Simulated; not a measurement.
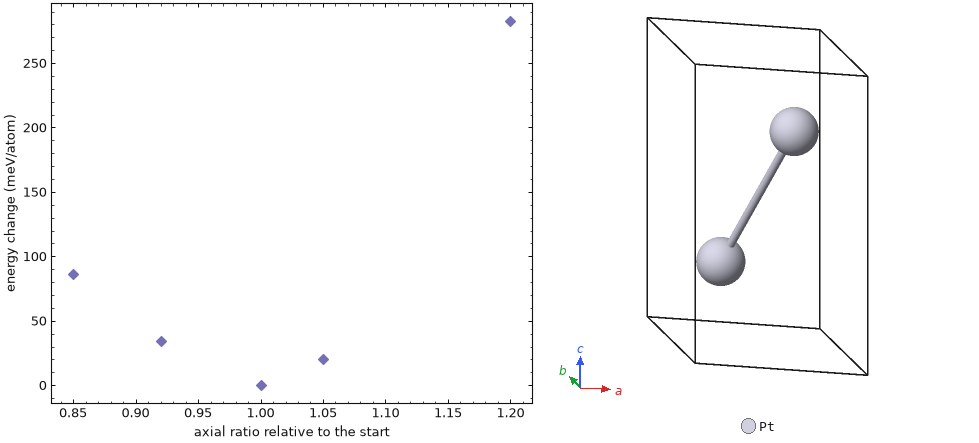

The figure shows the energy change against relative axial ratio for Pt, space group P6_3/mmc (No. 194). The cell is drawn beside the plot.

Structure:
```
CELL_PARAMETERS angstrom
2.73297 0.00000 0.00000
-1.36648 2.36682 0.00000
0.00000 0.00000 4.76535
ATOMIC_POSITIONS crystal
Pt 0.66667 0.33333 0.75000
Pt 0.33333 0.66667 0.25000
```

Method: deformation of a crystal at fixed volume, lengths along the axis scaled against those across it, fractional coordinates fixed, by plane-wave density functional theory with PAW datasets, free energies less that of the undisturbed cell; scalar-relativistic. Level: r2SCAN, no spin polarisation.

| setting | value |
| --- | --- |
| wave cutoff | 500 eV |
| k mesh | 30×30×14 |
| occupations | Gaussian |
| smearing width | 0.15 eV |
| k shift | (0, 0, 0) (mesh steps) |
| start | relaxed |
| path | axial |
| axis direction | (0, 0, 1) (Cartesian unit vector) |

The points at relative axial ratio 0.96 and 1.10 are left out of the plot. What values does the calculation give there?

| axial ratio relative to the start | energy change (meV/atom) |
| --- | --- |
| 0.96 | 9 |
| 1.10 | 76 |

Limits of the calculation: the atomic fractions, and in a volume scan the shape, are frozen while scaling, which makes layered, chain and framework solids too stiff.

Time and hardware: 7 of the runs behind this (r2SCAN single point; inputs of 2 atoms) took 72 s to 1.9 min of wall time each (median 77 s), on one thread of Intel Xeon at 2.5 GHz (Skylake/Cascade Lake). Launch command: `dft run input.yaml --threads 1 --pin off --max-ram 2560MiB --backend cpu --events-out ev --progress --plain --runs-dir out`. The hosts were shared, and the program was a development build.
